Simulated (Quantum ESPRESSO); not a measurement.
**Geometry relaxation, with input and output: HfPbO₃ (part 2 of 2)**

Continued. System: HfPbO₃ (5 atoms in the cell). Method: Kohn-Sham DFT of a periodic cell, PBEsol, GBRV 1.5 PBEsol, no spin polarisation (Quantum ESPRESSO 7.5); cutoff 612.26 eV, 7×7×7 k-mesh, fermi-dirac of 0.05 eV. The structure derives from a Materials Project entry.

Geometry of the input (Å; fractional positions):
```
4.3217  0.0000  0.0000
0.0000  4.1555  0.0000
0.0000  0.0000  4.1555
Pb 0.0000  0.0000  0.0000
Hf 0.5000  0.5000  0.5000
O  0.5000  0.5000  0.0000
O  0.5000  0.0000  0.5000
O  0.0000  0.5000  0.5000
```

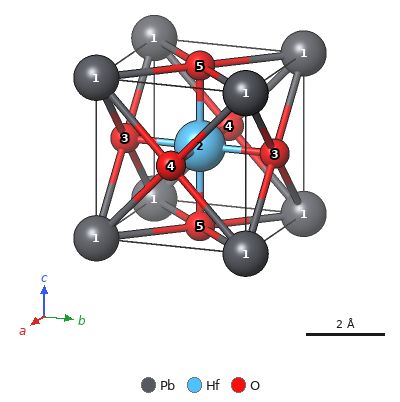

Fig. 1: The input geometry (ball-and-stick view of the cell of the calculation, set on other vectors, seen slightly off an axis; atoms are numbered from 1 in the order of the input). An atom can appear more than once, as a periodic image.

### The program's output, continued
```
          k = 0.0000 0.1486 0.4457 (  2569 PWs)   bands (ev):

   -51.0356 -19.9014 -19.8010 -19.7652  -7.3126  -6.9264  -6.8023  -6.7279
    -6.7253  -6.7092  -6.5763  -6.2389   2.0388   5.0621   6.5055   6.5613
     7.0384   7.2008   7.9172   8.2163   8.2890   8.6898  11.7851  13.5401
    13.7991  13.9467  15.7089  15.8966  17.1312  18.0982  19.4513

          k = 0.0000 0.2971 0.2971 (  2574 PWs)   bands (ev):

   -51.0355 -19.8571 -19.8562 -19.7649  -7.2887  -6.8695  -6.8247  -6.7192
    -6.7179  -6.6636  -6.4393  -6.4247   2.0723   5.8795   5.9491   6.5913
     6.6808   7.0946   7.3176   8.0633   8.4146   8.6098  12.5879  13.6129
    13.8029  14.5370  14.7767  15.5223  17.1984  18.0989  20.0173

          k = 0.0000 0.2971 0.4457 (  2573 PWs)   bands (ev):

   -51.0354 -19.8992 -19.8550 -19.7634  -7.2861  -6.7584  -6.7415  -6.7257
    -6.7185  -6.6471  -6.4153  -6.2681   1.9628   5.0704   5.9802   6.4312
     6.7403   7.1107   7.1117   8.0021   8.1012   8.7673  12.5748  13.4252
    13.6328  14.5117  15.4336  16.2235  17.1141  18.1000  20.6509

          k = 0.0000 0.4457 0.4457 (  2552 PWs)   bands (ev):

   -51.0353 -19.8975 -19.8973 -19.7619  -7.3313  -6.7261  -6.7258  -6.7257
    -6.6877  -6.3832  -6.2920  -6.2912   1.8967   4.9339   5.2786   6.5698
     6.7376   6.9015   7.0019   7.4737   7.8548   9.0484  13.1062  13.1965
    13.4422  15.2925  15.3012  16.6995  16.9421  18.1014  21.2914

          k = 0.1429 0.0000 0.0000 (  2577 PWs)   bands (ev):

   -51.0360 -19.7851 -19.7801 -19.7801  -7.7057  -7.1599  -7.0866  -6.7093
    -6.7093  -6.6932  -6.5766  -6.4222   2.5609   6.3095   6.5502   6.5502
     7.9991   7.9991   8.0298   8.1185   8.5437   8.5437  13.1848  13.3702
    13.3702  14.1147  15.2280  15.2280  17.3178  17.3598  18.0865

          k = 0.1429 0.0000 0.1486 (  2560 PWs)   bands (ev):

   -51.0359 -19.8047 -19.7843 -19.7793  -7.6136  -7.1011  -7.0500  -6.7112
    -6.7091  -6.6971  -6.5595  -6.4394   2.4375   6.2921   6.5803   6.5924
     7.6042   7.9137   7.9719   8.1960   8.2872   8.4453  13.3665  13.4743
    13.5938  14.2095  14.4720  15.0925  17.3865  18.0158  18.0935

          k = 0.1429 0.0000 0.2971 (  2568 PWs)   bands (ev):

   -51.0357 -19.8590 -19.7824 -19.7776  -7.4655  -6.9784  -6.9121  -6.7102
    -6.7085  -6.7059  -6.5654  -6.4035   2.1857   5.8834   6.3768   6.6825
     7.1811   7.6512   7.7506   8.1781   8.3845   8.4608  12.6444  13.4158
    13.9204  14.1269  15.0316  15.1149  17.4781  18.0958  18.7551

          k = 0.1429 0.0000 0.4457 (  2565 PWs)   bands (ev):

   -51.0356 -19.9018 -19.7810 -19.7762  -7.3936  -6.8598  -6.8026  -6.7236
    -6.7130  -6.7080  -6.6347  -6.2402   2.0068   5.0588   6.4503   6.7440
     6.9194   7.4438   7.9094   8.0909   8.4027   8.7482  11.7436  13.4667
    13.7793  14.0063  15.7228  15.8699  17.5232  18.0981  18.9638

          k = 0.1429 0.1486 0.1486 (  2564 PWs)   bands (ev):

   -51.0358 -19.8041 -19.8036 -19.7835  -7.5091  -7.0532  -7.0288  -6.7153
    -6.7101  -6.6956  -6.5383  -6.4464   2.3501   6.2556   6.4081   6.6996
     7.4928   7.5554   8.0842   8.1518   8.1851   8.2953  13.0478  13.8085
    13.9072  14.2903  14.4487  14.5873  17.6756  18.0960  18.4325

          k = 0.1429 0.1486 0.2971 (  2578 PWs)   bands (ev):

   -51.0357 -19.8582 -19.8021 -19.7817  -7.3452  -6.9845  -6.8982  -6.7236
    -6.7130  -6.6780  -6.5144  -6.4027   2.1594   5.8848   6.1756   6.5347
     7.1634   7.2453   7.7649   8.2148   8.3362   8.3865  12.3954  13.8005
    13.9309  14.2711  14.9471  15.0712  17.7800  18.0978  19.2339

          k = 0.1429 0.1486 0.4457 (  2569 PWs)   bands (ev):

   -51.0355 -19.9008 -19.8006 -19.7802  -7.2763  -6.9393  -6.7944  -6.7326
    -6.7103  -6.6548  -6.5339  -6.2386   2.0151   5.0648   6.0494   6.6426
     7.1317   7.1430   7.5562   8.2857   8.3098   8.5212  11.9520  13.4216
    13.8900  14.2225  15.7786  15.8202  17.7913  18.0988  19.4570

          k = 0.1429 0.2971 0.2971 (  2563 PWs)   bands (ev):

   -51.0355 -19.8565 -19.8557 -19.7798  -7.2069  -6.9037  -6.8556  -6.7222
    -6.7142  -6.6112  -6.4082  -6.3864   2.0885   5.8483   5.8951   6.0097
     6.4992   7.0284   7.7409   7.9444   8.3387   8.6216  12.2237  13.8769
    14.0067  14.7480  14.8814  15.5409  17.9098  18.0996  20.4674

          k = 0.1429 0.2971 0.4457 (  2572 PWs)   bands (ev):

   -51.0354 -19.8987 -19.8545 -19.7783  -7.2067  -6.8627  -6.7850  -6.7209
    -6.7020  -6.5356  -6.3686  -6.2356   2.0223   5.0684   5.7727   5.9472
     6.3521   7.1248   7.3871   7.9737   8.1234   8.7635  12.5223  13.2973
    14.0903  14.7614  15.5859  16.2138  17.8270  18.0998  20.8135

          k = 0.1429 0.4457 0.4457 (  2568 PWs)   bands (ev):

   -51.0352 -19.8970 -19.8968 -19.7769  -7.2543  -6.7879  -6.7851  -6.7149
    -6.6806  -6.3288  -6.2339  -6.2296   2.0152   4.9249   5.2781   5.8219
     5.9398   6.9130   7.2664   7.8314   7.8746   9.0466  13.0416  13.5348
    13.6573  15.4785  15.4891  16.7137  17.6187  18.1008  21.0107

          k = 0.2857 0.0000 0.0000 (  2562 PWs)   bands (ev):

   -51.0359 -19.8188 -19.7791 -19.7791  -7.5897  -7.0902  -6.9683  -6.7147
    -6.7147  -6.6926  -6.6495  -6.3509   2.2624   5.9454   6.6602   6.6602
     7.6692   7.6692   7.9495   8.1015   8.5481   8.5481  12.6902  13.2009
    13.8788  13.8788  15.3136  15.3136  17.4930  18.0925  18.5081

          k = 0.2857 0.0000 0.1486 (  2578 PWs)   bands (ev):

   -51.0358 -19.8180 -19.8036 -19.7784  -7.5096  -7.0357  -6.9365  -6.7147
    -6.7127  -6.6968  -6.6086  -6.3694   2.1810   5.9570   6.5715   6.7153
     7.2318   7.6296   7.7812   8.2257   8.4029   8.4035  12.7144  13.5709
    13.9230  13.9753  14.9425  15.0856  17.8415  18.0959  18.8579

          k = 0.2857 0.0000 0.2971 (  2572 PWs)   bands (ev):

   -51.0357 -19.8578 -19.8159 -19.7766  -7.4245  -6.8573  -6.8424  -6.7147
    -6.7061  -6.6769  -6.5163  -6.4024   2.0033   5.8796   6.0238   6.8307
     6.8392   7.1641   7.4962   8.2152   8.3157   8.5566  12.6297  13.6822
    13.7718  14.4217  14.8184  15.3147  18.0020  18.0987  19.6151

          k = 0.2857 0.0000 0.4457 (  2562 PWs)   bands (ev):

   -51.0355 -19.9004 -19.8142 -19.7751  -7.4108  -6.7542  -6.7502  -6.7146
    -6.7135  -6.6320  -6.5070  -6.2735   1.8673   5.0570   6.0998   6.5713
     6.8982   7.1665   7.3748   8.1106   8.1658   8.7367  12.4379  13.5091
    13.6781  14.2652  15.4706  16.0539  17.9668  18.1002  19.7852

          k = 0.2857 0.1486 0.1486 (  2569 PWs)   bands (ev):

   -51.0357 -19.8171 -19.8030 -19.8026  -7.4055  -7.0151  -6.9205  -6.7257
    -6.7059  -6.6829  -6.5685  -6.3706   2.1408   5.9578   6.2958   6.5784
     7.2372   7.3408   7.8661   8.2249   8.2726   8.3361  12.4728  13.8136
    14.0364  14.2266  14.8905  14.8906  18.0975  18.4642  18.9509

          k = 0.2857 0.1486 0.2971 (  2568 PWs)   bands (ev):

   -51.0356 -19.8569 -19.8150 -19.8010  -7.2906  -6.8973  -6.8700  -6.7228
    -6.7124  -6.6237  -6.4640  -6.3648   2.0402   5.8693   5.9418   6.1079
     6.5871   7.1878   7.8318   8.0866   8.2710   8.5530  12.2340  13.7532
    14.1836  14.6504  14.9325  15.3288  18.0990  18.7389  19.6776

          k = 0.2857 0.1486 0.4457 (  2566 PWs)   bands (ev):

   -51.0354 -19.8995 -19.8134 -19.7995  -7.2798  -6.8662  -6.7838  -6.7243
    -6.7039  -6.5475  -6.4111  -6.2390   1.9524   5.0586   5.8383   6.0498
     6.4740   7.2501   7.4686   8.0910   8.2099   8.6800  12.4256  13.2832
    14.1687  14.5932  15.6587  16.0381  18.0999  18.6770  19.8140

          k = 0.2857 0.2971 0.2971 (  2560 PWs)   bands (ev):

   -51.0354 -19.8553 -19.8546 -19.8131  -7.0771  -6.9296  -6.9102  -6.7112
    -6.7074  -6.5100  -6.3488  -6.2880   2.1135   5.5699   5.6161   5.8050
     6.1852   6.3332   7.3905   8.4389   8.4563   8.6628  12.1362  14.0472
    14.1677  15.2361  15.3188  15.5723  18.0994  19.4227  20.3626

          k = 0.2857 0.2971 0.4457 (  2557 PWs)   bands (ev):

   -51.0353 -19.8974 -19.8534 -19.8115  -7.0698  -6.9606  -6.8405  -6.7072
    -6.6915  -6.3920  -6.2486  -6.1703   2.1588   5.0479   5.2745   5.5528
     6.0536   6.2820   6.8188   8.4846   8.5159   8.7876  12.7266  13.5305
    14.4049  15.2995  15.9726  16.1657  18.0999  19.3022  20.2784

          k = 0.2857 0.4457 0.4457 (  2560 PWs)   bands (ev):

   -51.0351 -19.8959 -19.8957 -19.8100  -7.1018  -6.8819  -6.8754  -6.6990
    -6.6773  -6.1936  -6.1208  -6.1187   2.3382   4.8822   5.1312   5.1899
     5.3297   6.0383   6.2575   8.5574   8.5621   9.0422  13.3641  13.9044
    14.2205  15.9088  15.9228  16.7060  18.1002  18.9356  20.5374

          k = 0.4286 0.0000 0.0000 (  2590 PWs)   bands (ev):

   -51.0358 -19.8456 -19.7784 -19.7784  -7.5095  -7.0100  -6.8843  -6.7323
    -6.7191  -6.7191  -6.6922  -6.2566   2.0611   5.3427   6.7808   6.7808
     7.3943   7.3943   7.8873   8.5702   8.5702   8.6611  11.5942  13.2139
    14.0178  14.0178  15.7062  15.7062  17.5604  18.0958  19.0370

          k = 0.4286 0.0000 0.1486 (  2575 PWs)   bands (ev):

   -51.0357 -19.8446 -19.8028 -19.7775  -7.4456  -6.9622  -6.8561  -6.7331
    -6.7192  -6.6965  -6.6468  -6.2724   2.0017   5.3538   6.6361   6.8565
     7.0066   7.3582   7.9704   8.1945   8.4106   8.5753  11.9353  13.6234
    13.8840  13.9579  15.4699  15.5963  17.8906  18.0980  19.4517

          k = 0.4286 0.0000 0.2971 (  2576 PWs)   bands (ev):

   -51.0356 -19.8568 -19.8424 -19.7758  -7.4179  -6.7868  -6.7505  -6.7196
    -6.7062  -6.6605  -6.5217  -6.3148   1.8668   5.3549   5.9850   6.6122
     7.0187   7.1991   7.2671   8.1571   8.1582   8.6826  12.6064  13.4816
    13.6935  14.5708  15.0820  15.8676  18.0136  18.0999  20.4754

          k = 0.4286 0.0000 0.4457 (  2574 PWs)   bands (ev):

   -51.0354 -19.8993 -19.8406 -19.7743  -7.4413  -6.7344  -6.7199  -6.7140
    -6.6991  -6.4969  -6.3699  -6.3087   1.7582   4.9906   5.5339   6.7292
     6.8227   7.0464   7.2808   7.7032   8.0336   8.9522  13.0097  13.2863
    13.4121  14.8951  15.3434  16.3685  17.8867  18.1010  20.3899

          k = 0.4286 0.1486 0.1486 (  2575 PWs)   bands (ev):

   -51.0357 -19.8436 -19.8021 -19.8018  -7.3476  -6.9799  -6.8428  -6.7338
    -6.7021  -6.6639  -6.5977  -6.2706   1.9874   5.3620   6.1793   6.6616
     7.1438   7.3958   7.6228   8.3257   8.3388   8.3810  12.0941  13.4175
    14.0343  14.2848  15.4856  15.5163  18.0987  18.4636  19.6279

          k = 0.4286 0.1486 0.2971 (  2572 PWs)   bands (ev):

   -51.0355 -19.8560 -19.8415 -19.8001  -7.2867  -6.8601  -6.8187  -6.7220
    -6.7045  -6.5647  -6.4543  -6.2678   1.9424   5.3557   5.8918   5.9612
     6.3980   7.2784   7.6286   8.0327   8.2005   8.6936  12.5242  13.2294
    14.2188  14.8783  15.2758  15.8560  18.0998  18.7752  20.5443

          k = 0.4286 0.1486 0.4457 (  2568 PWs)   bands (ev):

   -51.0354 -19.8984 -19.8398 -19.7987  -7.3146  -6.8083  -6.7828  -6.7194
    -6.6881  -6.4505  -6.2752  -6.2410   1.8937   4.9870   5.5284   5.9080
     6.0192   7.1705   7.3404   8.0008   8.0658   8.9376  12.9494  13.3718
    13.8303  15.1645  15.5791  16.3725  18.1008  18.5740  20.3872

          k = 0.4286 0.2971 0.2971 (  2561 PWs)   bands (ev):

   -51.0353 -19.8544 -19.8537 -19.8395  -7.0654  -6.9460  -6.8843  -6.7033
    -6.6995  -6.4200  -6.3077  -6.1792   2.1204   5.3243   5.3428   5.5110
     6.1024   6.1361   6.9326   8.5611   8.5935   8.7547  12.6908  13.4846
    14.4660  15.5394  15.7879  15.8282  18.0999  19.8254  20.6229

          k = 0.4286 0.2971 0.4457 (  2547 PWs)   bands (ev):

   -51.0352 -19.8964 -19.8525 -19.8378  -7.0720  -6.9295  -6.8770  -6.6982
    -6.6838  -6.2867  -6.1324  -6.1153   2.2676   4.9548   5.1563   5.2269
     5.5561   6.1027   6.1851   8.6775   8.7116   8.9239  13.3000  13.8018
    14.3053  15.7644  16.1251  16.3710  18.1005  19.3594  20.6282

          k = 0.4286 0.4457 0.4457 (  2553 PWs)   bands (ev):

   -51.0351 -19.8949 -19.8948 -19.8363  -7.0037  -6.9409  -6.9313  -6.6862
    -6.6761  -6.0691  -6.0446  -6.0223   2.7013   4.7725   4.7941   4.8427
     5.2559   5.3020   5.6072   8.9044   8.9105   9.0368  13.9715  14.3832
    14.4005  16.3321  16.3655  16.6799  18.1000  19.3753  19.5035

     the Fermi energy is    10.3340 ev

!    total energy              =    -419.59618614 Ry
     estimated scf accuracy    <          3.4E-11 Ry
     smearing contrib. (-TS)   =      -0.00000000 Ry
     internal energy E=F+TS    =    -419.59618614 Ry

     The total energy is F=E-TS. E is the sum of the following terms:
     one-electron contribution =     -72.13240935 Ry
     hartree contribution      =      63.88578828 Ry
     xc contribution           =    -159.85079624 Ry
     ewald contribution        =    -251.49876881 Ry

     convergence has been achieved in  11 iterations

     negative rho (up, down):  1.341E-01 0.000E+00

     Forces acting on atoms (cartesian axes, Ry/au):

     atom    1 type  1   force =     0.00000000    0.00000000    0.00000000
     atom    2 type  2   force =     0.00000000    0.00000000    0.00000000
     atom    3 type  3   force =     0.00000000    0.00000000    0.00000000
     atom    4 type  3   force =     0.00000000    0.00000000    0.00000000
     atom    5 type  3   force =     0.00000000    0.00000000    0.00000000

     Total force =     0.000000     Total SCF correction =     0.000000

     Computing stress (Cartesian axis) and pressure

     negative rho (up, down):  1.341E-01 0.000E+00
          total   stress  (Ry/bohr**3)                   (kbar)     P=     -105.16
  -0.00102305   0.00000000   0.00000000         -150.50        0.00        0.00
   0.00000000  -0.00056076   0.00000000            0.00      -82.49        0.00
   0.00000000   0.00000000  -0.00056076            0.00        0.00      -82.49

     BFGS Geometry Optimization
     Energy error            =      0.0E+00 Ry
     Gradient error          =      0.0E+00 Ry/Bohr

     bfgs converged in   1 scf cycles and   0 bfgs steps
     (criteria: energy <  1.0E-05 Ry, force <  4.0E-04 Ry/Bohr)

     End of BFGS Geometry Optimization

     Final energy             =    -419.5961861358 Ry
Begin final coordinates

ATOMIC_POSITIONS (crystal)
Pb               0.0000000000        0.0000000000        0.0000000000
Hf               0.5000000000        0.5000000000        0.5000000000
O                0.5000000000        0.5000000000        0.0000000000
O                0.5000000000        0.0000000000        0.5000000000
O                0.0000000000        0.5000000000        0.5000000000
End final coordinates

=------------------------------------------------------------------------------=
   JOB DONE.
=------------------------------------------------------------------------------=
```

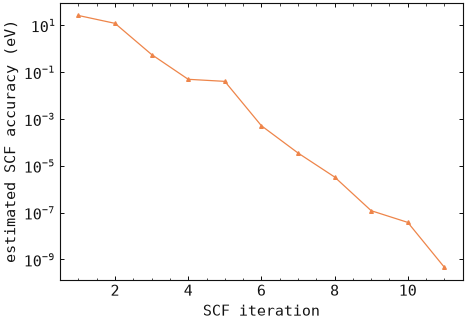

Fig. 2: Convergence of the self-consistent field: estimated SCF accuracy against the iteration. The field takes 11 iterations in all.

Timing: the PBEsol relaxation behind this (5 atoms in its input) took 38 s on 2 MPI ranks of Arm Neoverse V2. Command: `OMP_NUM_THREADS=1 mpirun -n 2 pw.x -nk 2 -in pw.in > pw.out`. The host was shared with other jobs.
